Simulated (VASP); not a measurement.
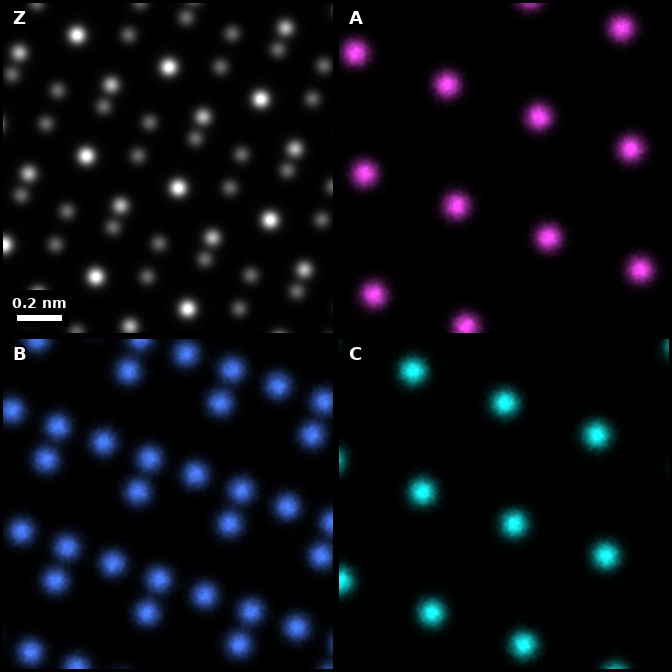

CeGe$_{3}$Rh (I4mm, No. 107) along [100]. Panel Z: The image is simulated as a sum over atoms of Z^1.7, blurred by a 0.59 Å probe (no channelling). The probe carries 25 % of its weight in a tail 2.5 times as wide. The other panels are simulated element maps (the number of atoms of one element along the beam, blurred by 0.9 Å, with counting noise; each on its own scale, no channelling). Model: a cell listed in the Materials Project, as set up for an electronic-structure calculation.

```cif
data_structure
_symmetry_space_group_name_H-M 'I4mm'
_symmetry_Int_Tables_number 107
_cell_length_a 4.4036
_cell_length_b 4.4036
_cell_length_c 10.0527
_cell_angle_alpha 90.000
_cell_angle_beta 90.000
_cell_angle_gamma 90.000
_cell_volume 194.94
loop_
_atom_site_label
_atom_site_type_symbol
_atom_site_symmetry_multiplicity
_atom_site_Wyckoff_symbol
_atom_site_fract_x
_atom_site_fract_y
_atom_site_fract_z
_atom_site_occupancy
Ce1 Ce 2 a 0.00000 0.00000 0.42219 1
Rh1 Rh 2 a 0.50000 0.50000 0.26129 1
Ge1 Ge 2 a 0.50000 0.50000 0.49934 1
Ge2 Ge 4 b 0.00000 0.50000 0.15799 1
```

Which element does each lettered map show?

Answer. A: Rh, B: Ge, C: Ce. The projected cell (4.40 × 5.49 Å, 114°) holds 5 columns: 3 of Ge, 1 of Ce and 1 of Rh. No column is shared by two of the mapped elements.

The PBE single point behind this (5 atoms in its input) took 28 min of wall time on one MPI rank of AMD EPYC 9R45 (Zen 5). The command was `mpirun -np 1 vasp_std > vasp.out`. The host was shared with other jobs.
